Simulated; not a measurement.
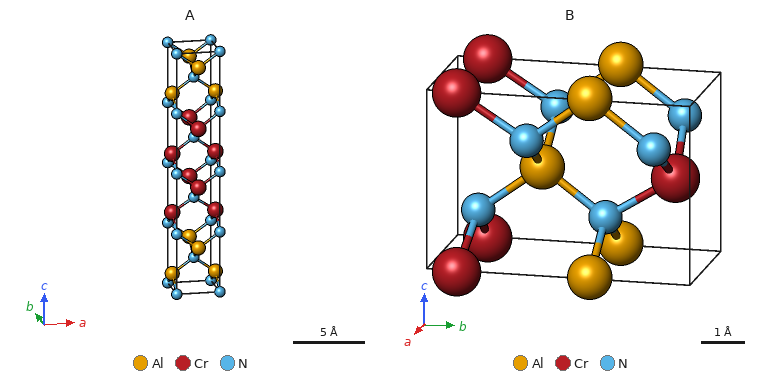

Two structures of AlCrN₂, each relaxed to rest (conventional cells in solid outline, small ones repeated, not to one scale). Method: DFT PBE, scalar-relativistic, plane waves, PAW, with collinear spins.

> Describe A and B.

A: 16 atoms a cell on a primitive tetragonal lattice, P-4m2. B: 8 atoms a cell on a primitive orthorhombic lattice, Pmn2_1.

> Which form lies lower?

A is lower, by 94 meV/atom at this level of theory (energies at zero smearing). Volumes: A 10.7, B 10.8 Å³/atom.

Time and hardware: of two timed runs behind this (PBE cell relaxation), the shorter took 8.5 min of wall time and the longer 13 min, on 2 threads of Arm Neoverse V1. Shared hosts; development build.
